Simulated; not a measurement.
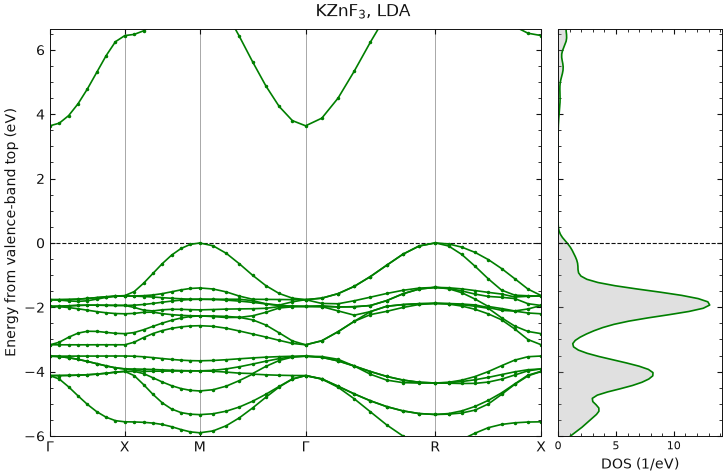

Band structure and density of states. Energies are counted from the top of the valence band. The DOS curve is built from the levels of the k mesh with Gaussians 0.55 eV wide, which also blur the band edges; ripples of that width can come from the mesh.

Question: What lattice type does the k path imply?

Answer: A simple cubic lattice: the path Γ–X–M–Γ–R–X runs through the special points of its Brillouin zone.

System: cubic perovskite-type KZnF3, space group Pm-3m (No. 221), 5 atoms in the cell.

Space group Pm-3m (No. 221). a = 4.050 Å, b = 4.050 Å, c = 4.050 Å, α = 90.00°, β = 90.00°, γ = 90.00°
```json
{"atom": "Zn", "site": "1b", "symmetry": "m-3m", "x": "0.5000", "y": "0.5000", "z": "0.5000"}
{"atom": "K", "site": "1a", "symmetry": "m-3m", "x": "0.0000", "y": "0.0000", "z": "0.0000"}
{"atom": "F", "site": "3c", "symmetry": "4/mm.m", "x": "0.5000", "y": "0.0000", "z": "0.5000"}
```

Computed with an electronic-structure code: LDA, all-electron LAPW, no spin polarisation, no spin-orbit coupling, 7×7×7 k mesh, Fermi-Dirac smearing of 0.05 eV.

Question: What does the band structure say about the gap?

Answer: The bands leave a gap. The gap along this path is 3.64 eV and indirect, from the valence-band top at R to the conduction-band bottom at Γ; the smallest direct gap is 5.40 eV, at Γ.

Question: What are the direct gaps at Γ and X?

Answer: The direct gaps are 5.40 eV at Γ and 8.08 eV at X.

LDA, GGA and most meta-GGA functionals understate gaps. The cell is at −5 GPa in this functional.

The LDA band structure behind this (5 atoms in its input) needed 5.5 s of wall time on 4 threads of Intel Xeon 6975P-C (Granite Rapids), with a peak memory of 0.49 GiB. The command was `dft run input.yaml --threads 4 --pin off --max-ram 12288MiB --backend cpu --events-out ev --progress --plain --runs-dir out`. The host was shared, so the time is rough. The program was a development build.
